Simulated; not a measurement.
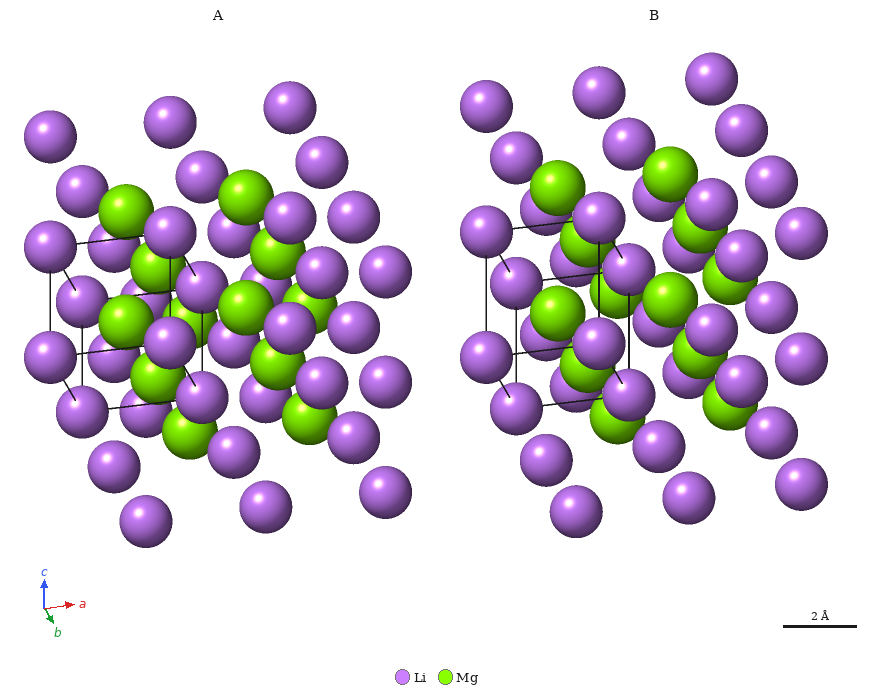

Two geometries of a crystal of LiMg (set up in Pm-3m): one is the relaxed structure, the other was perturbed away from it. A spheres-only model of the cell of the calculation, repeated 2 × 3 × 2 with one cell outlined, seen from a free direction.

Computed with an electronic-structure code, DFT PBE, scalar-relativistic, plane waves, PAW. Set-up: plane-wave cutoff 420 eV; k-point mesh 12 × 12 × 12; occupations gaussian; smearing width 0.1 eV; no spin polarisation.

### Which is the distorted one, and what does the distortion cost?

Structure B is the perturbed one. Biaxial strain in the a–b plane, −6.0 %, is applied. The c axis and the atoms are relaxed. Cell: a = b 3.431 → 3.225 Å (−6.0 %), c 3.431 → 3.905 Å (+13.8 %). Volume +0.5 %. The atoms keep their places relative to the cell (all moves are under 0.005 Å). Among the bonded contacts that change: Mg–Mg 3.431 → 3.225 to 3.905 Å, Li–Mg 2.972 → 3.002 Å. The space group (tolerance 0.01 Å) goes from Pm-3m (No. 221) to P4/mmm (No. 123). The energy rises by 8.5 meV per atom. The pressure goes from 0.0 to 0.2 GPa. The principal stresses (compression positive) are 0.0 GPa along c and 0.3 GPa across it. It is metallic before and after.

Wall-clock times with 2 atoms in the input, where recorded: PBE single point, 1.1 s; PBE cell relaxation, 17 s. They ran on one thread (processor not recorded). The times give a sense of scale, and aren't a controlled comparison. The program was a development build.
